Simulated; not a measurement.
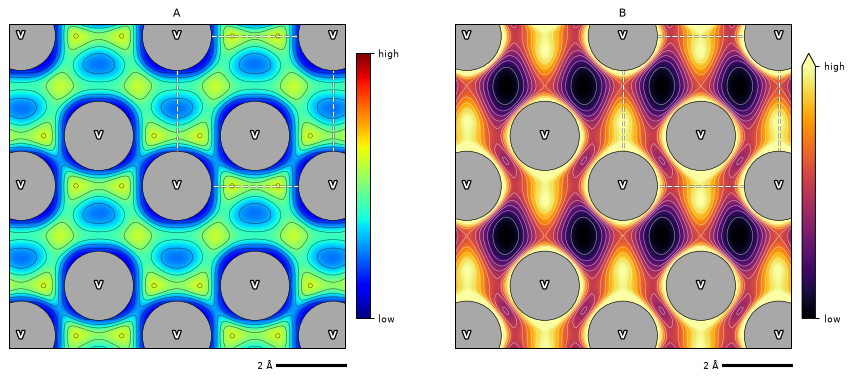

V: 2 fields on the (110) plane of the conventional cell, with unlabelled colour scales. Grey discs cover the atomic cores.

Space group P6₃/mmc; a cell that goes back to a database of computed crystals (as listed there, or changed since), not necessarily the ambient phase; the program warned that a starting moment wasn't kept; spin-polarised, but the moments vanished.

Level of theory: Kohn-Sham DFT of a periodic cell, PBE with D3(BJ), built-in PAW.

```xyz
2
Lattice="2.5667 0.0000 0.0000 -1.2834 2.2228 0.0000 0.0000 0.0000 4.6300" Properties=species:S:1:pos:R:3 pbc="T T T"
V     0.0000    1.4819    1.1575
V     1.2834    0.7409    3.4725
```

Question: Match the panels to the quantities (electron localisation function and valence pseudo-density).

Answer: Panel A: electron localisation function. Panel B: valence pseudo-density. From the grid: V–V (2.75 Å): ρ at the midpoint is about 0.25 e/Å³; the ELF is about 0.30 at the midpoint; no localised pair shows between them.

Timing: a run of the PBE+D3(BJ) cell relaxation behind this (2 atoms in its input) took 18 s on 2 threads of Arm Neoverse V1, with a peak memory of 0.36 GiB. The host was shared, so the time is rough. The program was a development build.
